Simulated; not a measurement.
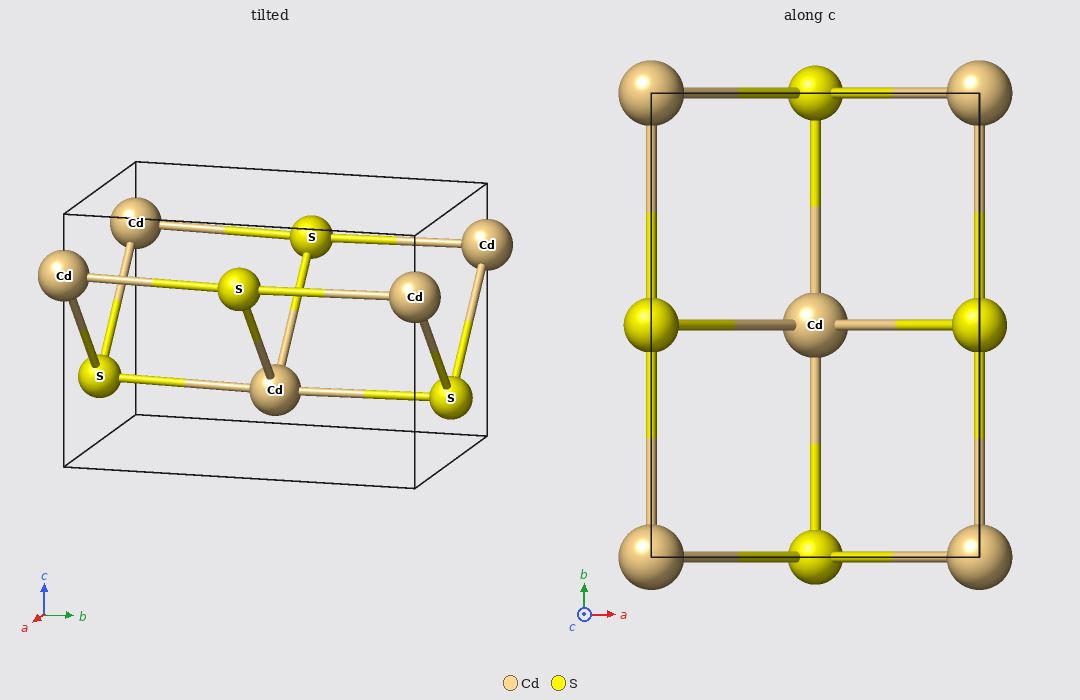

Ball-and-stick drawing of the structure, looking slightly off an axis and along the c axis. The wireframe shows the conventional unit cell.

Unit-cell dimensions: a = 3.90 Å, b = 5.51 Å, c = 3.90 Å, α = 90.00°, β = 90.00°, γ = 90.00°.

Treated as bonds: Cd–S up to 3.24 Å (cut-off distances).

> What composition does the cell have?

CdS. The cell holds 2 Cd, 2 S, counting shared atoms by their share.

> Which of the 230 space groups is it?

Pmmn (No. 59), with Cd on 2a and S on 2b.

> Is the bonded network molecular, chain-like, layered or three-dimensional?

The bonds build a three-dimensional framework.

The cell started as a structure listed in the Materials Project. Earlier steps of the study may have refined or changed the cell and positions. A calculation with the program used it as input.

Time and hardware: the PBE+D3(BJ)+ATM single point behind this (4 atoms in its input) needed 0.99 s (wall time) on one thread (processor not recorded). The program was a development build.
